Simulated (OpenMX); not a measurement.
# Energy of Ba along an even scaling of the cell

System: Ba (Fm-3m, 1 atom in the cell).
Method: Kohn-Sham DFT of a periodic cell, PBE, OpenMX 2013 PBE set, no spin polarisation (OpenMX 3.8.5).

The 7 runs differ only in the geometry, by an even scaling of the cell at fixed fractional positions. The structure derives from a Materials Project entry.

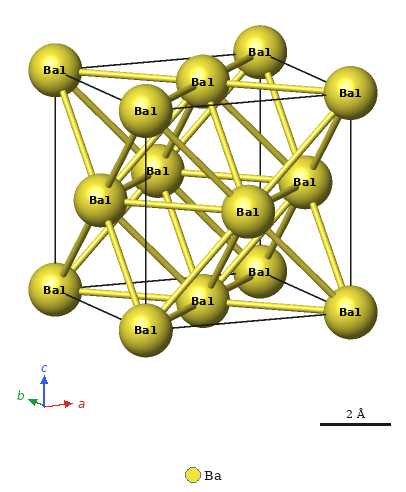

Figure 1. The structure of run 4 (ball-and-stick view of the cell 4 times as large as that of the calculation, set on its symmetry axes, seen slightly off an axis; atoms are numbered from 1 in the order of the input).

## Input of run 4
```
System.CurrrentDirectory             ./
System.Name                          Ba
DATA.PATH                            ./DFT_DATA13
level.of.stdout                      1
level.of.fileout                     0
Species.Number                       1
<Definition.of.Atomic.Species
  Ba  Ba10.0-s3p2d2          Ba_PBE13
Definition.of.Atomic.Species>

Atoms.Number                         1
Atoms.SpeciesAndCoordinates.Unit     FRAC
<Atoms.SpeciesAndCoordinates
    1  Ba    0.0000000000    0.0000000000    0.0000000000   5.000  5.000
Atoms.SpeciesAndCoordinates>

Atoms.UnitVectors.Unit               Ang
<Atoms.UnitVectors
     0.0000000000    3.2326650028    3.2326650028
     3.2326650028    0.0000000000    3.2326650028
     3.2326650028    3.2326650028    0.0000000000
Atoms.UnitVectors>

scf.XcType                           GGA-PBE
scf.SpinPolarization                 off
scf.ElectronicTemperature            580.226
scf.energycutoff                     260.0
scf.maxIter                          100
scf.EigenvalueSolver                 band
scf.Kgrid                            7 7 7
scf.Mixing.Type                      rmm-diisk
scf.Init.Mixing.Weight               0.05
scf.Min.Mixing.Weight                0.001
scf.Max.Mixing.Weight                0.3
scf.Mixing.History                   25
scf.Mixing.StartPulay                8
scf.criterion                        1.0e-8
scf.stress.tensor                    on
MD.Type                              nomd
```

Command:
```bash
openmx Ba.dat -nt 1 > Ba.std
```

Lattice vectors (Å) and fractional positions of run 4:
```
   0.000000    3.232665    3.232665
   3.232665    0.000000    3.232665
   3.232665    3.232665    0.000000
Ba  0.000000  0.000000  0.000000
```

Run 6 has the same physical settings and fractional positions; its lattice vectors (Å) are:
```
   0.000000    3.275205    3.275205
   3.275205    0.000000    3.275205
   3.275205    3.275205    0.000000
```

## Results, with one run withheld

```csv
run,volume per atom (Å³),"free energy per atom, from the lowest run given (meV)"
1,63.510,1.88
2,64.861,0.00
3,66.212,0.01
4,67.563,1.42
5,68.915,4.25
6,70.266,?
7,71.617,13.89
```

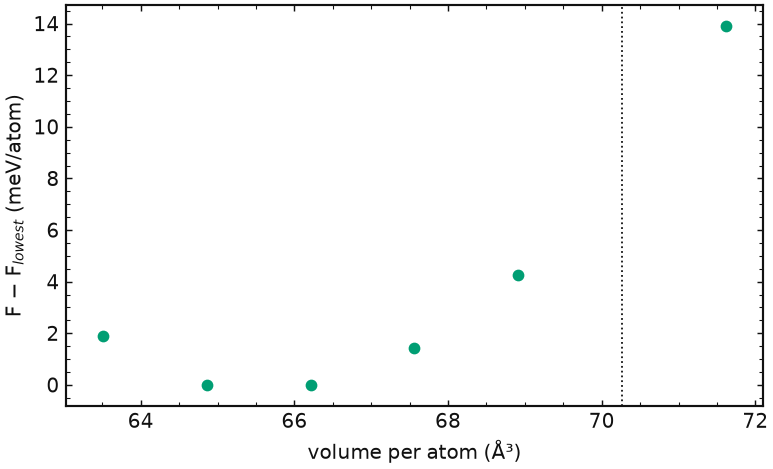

Figure 2. Free energy per atom of the runs given; the dotted line marks run 6.

Fit the runs given and predict run 6.

A cubic polynomial in V^(−2/3) (the Birch–Murnaghan form), fitted to the 6 runs given, misses them by at most 0.06 meV per atom. With x = V^(−2/3) − 0.06060 Å⁻², it reads F = 0.65882 − 1980.1 x + 1.1547e+06 x² − 8.8493e+06 x³ (meV per atom). At run 6 it gives 8.48 meV per atom, and the run itself gives 8.42. The fit has its minimum at 65.622 Å³ per atom, where V d²F/dV² gives 9.28 GPa: the bulk modulus at this level, since symmetry fixes the shape and the positions.

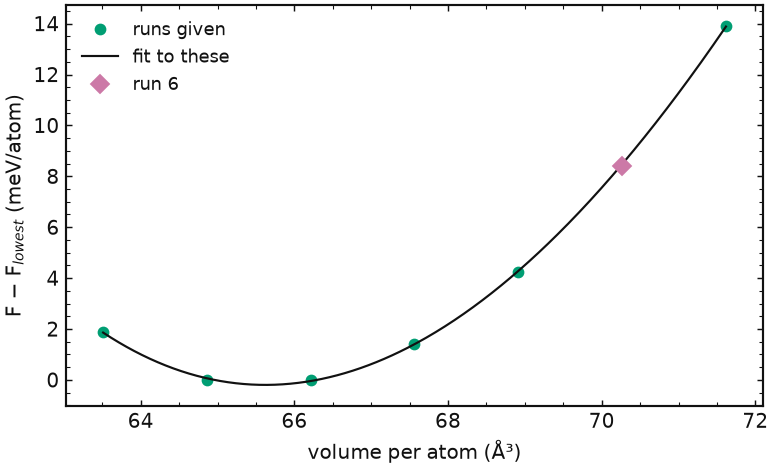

Figure 3. The fit and the withheld run.

## Some lines of the output (run 6)
```
[...]
  Cell_Volume =    474.178596491845 (Bohr^3)
        Total energy (Hartree) at MD = 1
   kloop=0
   kloop=1
   kloop=171
```

Notes: With a small basis of atomic orbitals these values can differ much from converged plane-wave results.

Cost: 7 timed runs behind this (PBE single point) took 29 to 35 s of wall time each (median 31 s), on one thread of Arm Neoverse V1. The hosts were shared with other jobs.
